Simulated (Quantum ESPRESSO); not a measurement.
# Electronic-structure run, with input and output: TiNi (part 3 of 3)

TiNi (Pm-3m, 2 atoms in the cell); Kohn-Sham DFT of a periodic cell, PBEsol, GBRV 1.5 PBEsol, spin-polarised (Quantum ESPRESSO 7.5); cutoff 612.26 eV, 9×9×9 k-mesh, fermi-dirac of 0.05 eV, collinear spins. The structure derives from a Materials Project entry.

Geometry of the input (Å; fractional positions):
```
2.9881  0.0000  0.0000
0.0000  2.9881  0.0000
0.0000  0.0000  2.9881
Ni 0.0000  0.0000  0.0000
Ti 0.5000  0.5000  0.5000
```

The program's output, continued
```
   -87.0558 -47.6049 -47.6049 -47.5964 -40.5895 -17.1068 -17.1058 -16.9361
    12.4230  12.7994  13.4028  13.4236  14.6378  14.8413  15.5405  15.6677
    17.7763  19.1212  20.3066  20.9840  23.8344  25.0995  27.6873  29.8238
    29.9900

          k = 0.3333 0.3333 0.3333 (   931 PWs)   bands (ev):

   -87.0559 -47.6019 -47.6016 -47.6016 -40.5924 -17.0465 -17.0413 -17.0413
    12.9180  13.1627  13.4589  13.4589  13.7469  13.7469  15.9583  15.9583
    18.2180  18.2180  19.5453  23.7265  23.7265  24.3131  28.8053  28.8053
    29.3064

          k = 0.3333 0.3333 0.4444 (   931 PWs)   bands (ev):

   -87.0557 -47.6048 -47.6014 -47.6013 -40.5859 -17.1037 -17.0366 -17.0351
    13.0383  13.0967  13.4222  13.6243  13.6495  14.3521  15.3964  15.7787
    18.2306  18.7703  20.6249  22.0818  24.1772  25.2928  26.9946  27.8053
    29.6134

          k = 0.3333 0.4444 0.4444 (   924 PWs)   bands (ev):

   -87.0555 -47.6044 -47.6044 -47.6010 -40.5795 -17.0964 -17.0959 -17.0293
    13.1097  13.1730  13.3692  13.4377  14.3082  14.3214  15.1931  15.4352
    18.5339  19.1930  21.5759  22.4829  23.2802  24.8597  26.3990  28.0345
    28.2172

          k = 0.4444 0.4444 0.4444 (   925 PWs)   bands (ev):

   -87.0553 -47.6041 -47.6041 -47.6041 -40.5729 -17.0898 -17.0894 -17.0894
    13.2829  13.3809  13.3809  13.9782  14.0148  14.0148  15.1072  15.1072
    19.2258  19.2258  22.5052  23.0019  24.0313  24.0313  26.3259  26.3259
    26.9480

 ------ SPIN DOWN ----------

          k = 0.0000 0.0000 0.0000 (   925 PWs)   bands (ev):

   -87.0577 -47.5929 -47.5929 -47.5929 -40.6620 -16.8697 -16.8697 -16.8697
     8.3432  12.3045  12.3045  14.2256  14.2256  14.2256  16.6865  16.6865
    18.8652  18.8652  18.8652  24.8535  24.8535  24.8535  31.3699  31.3699
    34.7723

          k = 0.0000 0.0000 0.1111 (   916 PWs)   bands (ev):

   -87.0576 -47.5947 -47.5928 -47.5928 -40.6580 -16.9059 -16.8670 -16.8670
     8.5854  12.4021  12.4024  14.2089  14.2089  14.2590  16.5842  16.7230
    18.5511  18.5511  18.8248  23.7683  25.4078  25.4078  31.2330  31.9839
    35.6029

          k = 0.0000 0.0000 0.2222 (   912 PWs)   bands (ev):

   -87.0573 -47.5993 -47.5924 -47.5924 -40.6479 -16.9969 -16.8602 -16.8602
     9.2817  12.6313  12.6770  14.1710  14.1710  14.3463  16.2953  16.7272
    17.8916  17.8916  18.7195  21.8665  26.7934  26.7934  30.8606  32.4123
    35.5885

          k = 0.0000 0.0000 0.3333 (   912 PWs)   bands (ev):

   -87.0571 -47.6046 -47.5920 -47.5920 -40.6364 -17.0989 -16.8525 -16.8525
    10.3353  12.7974  13.0632  14.1363  14.1363  14.4512  15.8893  16.3693
    17.2774  17.2774  18.5941  20.5260  28.6316  28.6316  30.4114  32.4585
    35.1517

          k = 0.0000 0.0000 0.4444 (   904 PWs)   bands (ev):

   -87.0569 -47.6080 -47.5917 -47.5917 -40.6288 -17.1648 -16.8474 -16.8474
    11.5186  12.5745  13.3968  14.1196  14.1196  14.5232  15.5404  15.7261
    16.9224  16.9224  18.5086  20.1043  30.1150  30.6974  30.6974  32.4759
    33.0239

          k = 0.0000 0.1111 0.1111 (   917 PWs)   bands (ev):

   -87.0575 -47.5947 -47.5944 -47.5926 -40.6541 -16.9057 -16.9001 -16.8643
     8.8212  12.4863  12.5070  14.1390  14.1829  14.3247  16.5772  16.7018
    18.2280  18.3028  18.8091  23.9974  24.5349  25.8908  31.4492  32.5712
    35.8225

          k = 0.0000 0.1111 0.2222 (   921 PWs)   bands (ev):

   -87.0573 -47.5991 -47.5942 -47.5923 -40.6442 -16.9931 -16.8950 -16.8573
     9.4965  12.6988  12.7743  14.0660  14.1230  14.3824  16.3783  16.7083
    17.6015  17.8088  18.7227  22.2047  25.5373  27.1476  31.2086  33.3896
    34.5215

          k = 0.0000 0.1111 0.3333 (   910 PWs)   bands (ev):

   -87.0570 -47.6043 -47.5937 -47.5919 -40.6330 -17.0941 -16.8864 -16.8494
    10.5077  12.8554  13.1209  14.0303  14.0773  14.3878  16.0679  16.2852
    17.2380  17.3782  18.6032  20.7029  26.9829  28.8713  30.7778  32.8481
    34.0671

          k = 0.0000 0.1111 0.4444 (   911 PWs)   bands (ev):

   -87.0568 -47.6077 -47.5934 -47.5916 -40.6256 -17.1593 -16.8807 -16.8442
    11.6150  12.6320  13.4118  14.0325  14.1040  14.3542  15.6332  15.8097
    17.0592  17.1552  18.5171  20.1122  28.2953  30.3932  30.8203  31.5739
    33.2435

          k = 0.0000 0.2222 0.2222 (   915 PWs)   bands (ev):

   -87.0570 -47.5989 -47.5983 -47.5919 -40.6349 -16.9894 -16.9766 -16.8499
    10.0990  12.7906  13.0865  13.9140  14.0313  14.3415  16.4424  16.7525
    17.0494  17.6767  18.6946  22.2945  24.2643  28.1217  30.9180  32.8237
    35.2299

          k = 0.0000 0.2222 0.3333 (   912 PWs)   bands (ev):

   -87.0567 -47.6037 -47.5980 -47.5915 -40.6243 -17.0819 -16.9714 -16.8414
    10.9520  12.8015  13.4497  13.8212  14.0439  14.1874  16.1846  16.4765
    17.0946  17.6330  18.6164  20.9632  25.0215  29.5249  29.7127  31.9561
    34.2976

          k = 0.0000 0.2222 0.4444 (   908 PWs)   bands (ev):

   -87.0566 -47.6069 -47.5976 -47.5913 -40.6174 -17.1453 -16.9643 -16.8359
    11.7707  12.5950  13.6400  13.8205  14.0148  14.3729  15.5488  16.3778
    17.2249  17.6597  18.5374  20.0867  26.2077  28.2566  31.0589  31.5427
    33.7596

          k = 0.0000 0.3333 0.3333 (   916 PWs)   bands (ev):

   -87.0565 -47.6032 -47.6027 -47.5912 -40.6145 -17.0723 -17.0626 -16.8324
    11.4546  12.6164  13.6518  13.9214  13.9422  14.2426  16.1954  16.8018
    16.9600  17.9328  18.6044  20.6078  24.2672  27.8902  30.4209  31.8747
    33.3148

          k = 0.0000 0.3333 0.4444 (   916 PWs)   bands (ev):

   -87.0563 -47.6061 -47.6024 -47.5909 -40.6080 -17.1293 -17.0581 -16.8265
    11.7787  12.4289  13.5993  13.7053  14.2093  14.9297  15.7851  16.8949
    17.1546  18.1585  18.5580  19.8795  24.7619  26.3466  31.2243  31.7608
    32.7784

          k = 0.0000 0.4444 0.4444 (   912 PWs)   bands (ev):

   -87.0561 -47.6056 -47.6055 -47.5907 -40.6019 -17.1196 -17.1181 -16.8203
    11.7103  12.3147  13.4788  13.5140  14.7776  15.3029  16.4376  16.7222
    17.2181  18.4679  18.5641  19.4888  24.2347  25.1209  31.2856  31.9262
    32.1122

          k = 0.1111 0.1111 0.1111 (   919 PWs)   bands (ev):

   -87.0574 -47.5947 -47.5943 -47.5943 -40.6503 -16.9048 -16.8973 -16.8973
     9.0518  12.5885  12.5885  14.1120  14.1120  14.3562  16.6397  16.6397
    17.8689  18.4781  18.4781  24.5060  24.5060  25.0837  32.5050  32.5050
    35.7605

          k = 0.1111 0.1111 0.2222 (   917 PWs)   bands (ev):

   -87.0572 -47.5989 -47.5941 -47.5939 -40.6406 -16.9894 -16.8935 -16.8903
     9.7095  12.8150  12.8235  14.0164  14.0435  14.3475  16.4658  16.6946
    17.4903  17.7959  18.5220  22.5790  25.7016  25.9245  32.2059  33.7498
    34.4788

          k = 0.1111 0.1111 0.3333 (   908 PWs)   bands (ev):

   -87.0569 -47.6041 -47.5936 -47.5935 -40.6296 -17.0894 -16.8841 -16.8822
    10.6847  12.9693  13.1249  13.9582  13.9999  14.2844  16.2283  16.2929
    17.1699  17.4969  18.5151  20.9548  27.0956  27.2184  31.5325  32.7802
    33.9406

          k = 0.1111 0.1111 0.4444 (   913 PWs)   bands (ev):

   -87.0567 -47.6074 -47.5933 -47.5932 -40.6223 -17.1540 -16.8778 -16.8770
    11.7283  12.7209  13.3905  13.8765  14.1457  14.2450  15.6200  16.0361
    16.8140  17.6630  18.4990  20.1714  28.2066  28.6615  30.8271  30.8405
    33.9478

          k = 0.1111 0.2222 0.2222 (   916 PWs)   bands (ev):

   -87.0569 -47.5987 -47.5981 -47.5936 -40.6314 -16.9852 -16.9736 -16.8839
    10.3053  12.9170  13.1232  13.8754  13.9427  14.2026  16.5363  16.7408
    17.2313  17.6580  18.3465  22.8071  24.3520  26.5886  31.7648  33.7857
    34.0091

          k = 0.1111 0.2222 0.3333 (   911 PWs)   bands (ev):

   -87.0567 -47.6034 -47.5978 -47.5932 -40.6209 -17.0776 -16.9680 -16.8749
    11.1423  12.9448  13.4230  13.7748  13.9381  14.0522  16.2735  16.5815
    17.0558  17.7813  18.3938  21.3772  25.1133  27.6403  30.0395  32.6058
    33.8708

          k = 0.1111 0.2222 0.4444 (   913 PWs)   bands (ev):

   -87.0565 -47.6067 -47.5975 -47.5929 -40.6141 -17.1406 -16.9609 -16.8690
    11.9287  12.7316  13.5436  13.7254  13.9423  14.3602  15.5763  16.5479
    16.8037  18.2551  18.4826  20.2828  26.2661  28.3721  28.7635  31.2114
    33.7633

          k = 0.1111 0.3333 0.3333 (   914 PWs)   bands (ev):

   -87.0564 -47.6030 -47.6025 -47.5928 -40.6111 -17.0681 -17.0593 -16.8656
    11.6538  12.7557  13.6175  13.8045  13.9218  14.1010  16.2134  16.6554
    17.0999  18.1762  18.4179  21.1525  24.2497  28.0082  28.3885  32.4156
    33.2747

          k = 0.1111 0.3333 0.4444 (   925 PWs)   bands (ev):

   -87.0562 -47.6059 -47.6023 -47.5925 -40.6046 -17.1254 -17.0547 -16.8595
    11.9628  12.5712  13.5603  13.6376  14.1502  14.8181  15.7151  16.6280
    17.1219  18.5444  18.7741  20.2452  24.7351  26.4268  29.1438  31.4635
    32.6932

          k = 0.1111 0.4444 0.4444 (   919 PWs)   bands (ev):

   -87.0560 -47.6054 -47.6053 -47.5923 -40.5984 -17.1160 -17.1146 -16.8533
    11.8965  12.4573  13.4547  13.4834  14.7547  15.2256  16.0740  16.2329
    17.3137  18.9171  19.1121  19.8305  24.1409  25.1205  29.7342  31.3853
    31.6129

          k = 0.2222 0.2222 0.2222 (   913 PWs)   bands (ev):

   -87.0567 -47.5984 -47.5977 -47.5977 -40.6225 -16.9782 -16.9659 -16.9659
    10.8764  13.2193  13.2193  13.7790  13.7790  13.8839  16.6893  16.6893
    17.6239  17.7137  17.7137  23.9471  23.9471  25.0987  32.0834  32.0834
    33.7016

          k = 0.2222 0.2222 0.3333 (   920 PWs)   bands (ev):

   -87.0564 -47.6029 -47.5976 -47.5973 -40.6123 -17.0667 -16.9613 -16.9571
    11.6468  13.2735  13.3380  13.6669  13.7259  13.8389  16.3625  16.5617
    17.2497  18.1131  18.1695  22.1630  25.2944  25.5371  30.2560  30.5849
    33.1623

          k = 0.2222 0.2222 0.4444 (   921 PWs)   bands (ev):

   -87.0563 -47.6061 -47.5972 -47.5970 -40.6056 -17.1288 -16.9534 -16.9513
    12.2913  12.9474  13.4369  13.5755  13.7842  14.3684  15.5791  16.4162
    17.0668  18.4084  19.0432  20.7206  26.2820  26.6120  28.7181  28.8896
    33.2715

          k = 0.2222 0.3333 0.3333 (   924 PWs)   bands (ev):

   -87.0562 -47.6024 -47.6021 -47.5970 -40.6024 -17.0573 -17.0509 -16.9491
    12.2087  13.0725  13.5367  13.5833  13.7792  13.8552  16.1978  16.2981
    17.5362  18.2473  18.7635  22.3148  24.1903  25.9951  28.3684  30.6742
    31.3043

          k = 0.2222 0.3333 0.4444 (   923 PWs)   bands (ev):

   -87.0560 -47.6054 -47.6018 -47.5967 -40.5959 -17.1153 -17.0459 -16.9426
    12.4716  12.8879  13.4776  13.5192  13.9408  14.5544  15.5673  16.1295
    17.5759  18.6076  19.7031  21.1098  24.6389  26.4418  27.1574  29.3782
    31.4213

          k = 0.2222 0.4444 0.4444 (   930 PWs)   bands (ev):

   -87.0558 -47.6050 -47.6049 -47.5964 -40.5896 -17.1069 -17.1059 -16.9362
    12.4229  12.7994  13.4027  13.4236  14.6378  14.8413  15.5405  15.6677
    17.7762  19.1211  20.3066  20.9839  23.8344  25.0994  27.6873  29.8237
    29.9899

          k = 0.3333 0.3333 0.3333 (   931 PWs)   bands (ev):

   -87.0559 -47.6020 -47.6016 -47.6016 -40.5925 -17.0466 -17.0414 -17.0414
    12.9180  13.1627  13.4589  13.4589  13.7469  13.7469  15.9582  15.9582
    18.2178  18.2178  19.5452  23.7264  23.7264  24.3131  28.8052  28.8052
    29.3064

          k = 0.3333 0.3333 0.4444 (   931 PWs)   bands (ev):

   -87.0557 -47.6048 -47.6014 -47.6013 -40.5860 -17.1038 -17.0367 -17.0352
    13.0383  13.0967  13.4222  13.6242  13.6495  14.3521  15.3964  15.7786
    18.2305  18.7701  20.6248  22.0817  24.1772  25.2928  26.9945  27.8053
    29.6133

          k = 0.3333 0.4444 0.4444 (   924 PWs)   bands (ev):

   -87.0556 -47.6045 -47.6044 -47.6011 -40.5796 -17.0966 -17.0960 -17.0294
    13.1096  13.1730  13.3691  13.4377  14.3082  14.3213  15.1930  15.4352
    18.5338  19.1928  21.5758  22.4828  23.2802  24.8596  26.3990  28.0344
    28.2172

          k = 0.4444 0.4444 0.4444 (   925 PWs)   bands (ev):

   -87.0554 -47.6041 -47.6041 -47.6041 -40.5730 -17.0899 -17.0895 -17.0895
    13.2828  13.3809  13.3809  13.9782  14.0148  14.0148  15.1072  15.1072
    19.2256  19.2256  22.5052  23.0018  24.0312  24.0312  26.3258  26.3258
    26.9479

     the Fermi energy is    16.2440 ev

!    total energy              =    -462.28574517 Ry
     estimated scf accuracy    <          3.8E-10 Ry
     smearing contrib. (-TS)   =      -0.00216483 Ry
     internal energy E=F+TS    =    -462.28358034 Ry

     The total energy is F=E-TS. E is the sum of the following terms:
     one-electron contribution =    -255.98504005 Ry
     hartree contribution      =     143.27527911 Ry
     xc contribution           =     -53.06199566 Ry
     ewald contribution        =    -296.51182374 Ry

     total magnetization       =    -0.00 Bohr mag/cell
     absolute magnetization    =     0.00 Bohr mag/cell

     convergence has been achieved in  28 iterations

     negative rho (up, down):  3.231E-04 3.231E-04

     Forces acting on atoms (cartesian axes, Ry/au):

     atom    1 type  1   force =     0.00000000    0.00000000    0.00000000
     atom    2 type  2   force =     0.00000000    0.00000000    0.00000000

     Total force =     0.000000     Total SCF correction =     0.000000

     Computing stress (Cartesian axis) and pressure

     negative rho (up, down):  3.231E-04 3.231E-04
          total   stress  (Ry/bohr**3)                   (kbar)     P=      -31.87
  -0.00021663   0.00000000   0.00000000          -31.87        0.00        0.00
   0.00000000  -0.00021663   0.00000000            0.00      -31.87        0.00
   0.00000000   0.00000000  -0.00021663            0.00        0.00      -31.87

=------------------------------------------------------------------------------=
   JOB DONE.
=------------------------------------------------------------------------------=
```

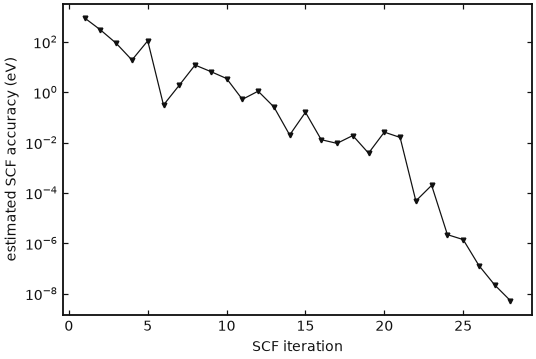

Convergence of the self-consistent field: estimated SCF accuracy against the iteration. The field takes 28 iterations in all.

Summary

| quantity | value |
| --- | --- |
| outcome | converged |
| space group (tolerance 0.01 Å) | Pm-3m (221) |
| electrons treated | 30 |
| free energy | −6289.7180 eV |
| Fermi energy | 16.244 eV |
| gap on the k-point mesh | none (metallic) |
| net moment of the cell | 0.00 μB |
| integrated absolute moment | 0.00 μB |
| pressure | −3.19 GPa |
| largest force (length of the vector) | under 0.001 eV/Å |
| wall time | 34 s (CPU time 68 s) |
| peak memory | 0.2 GiB |

Remarks

Notes on the run: negative rho.

Hardware: 2 MPI ranks of Arm Neoverse V2. The host was shared with other jobs.
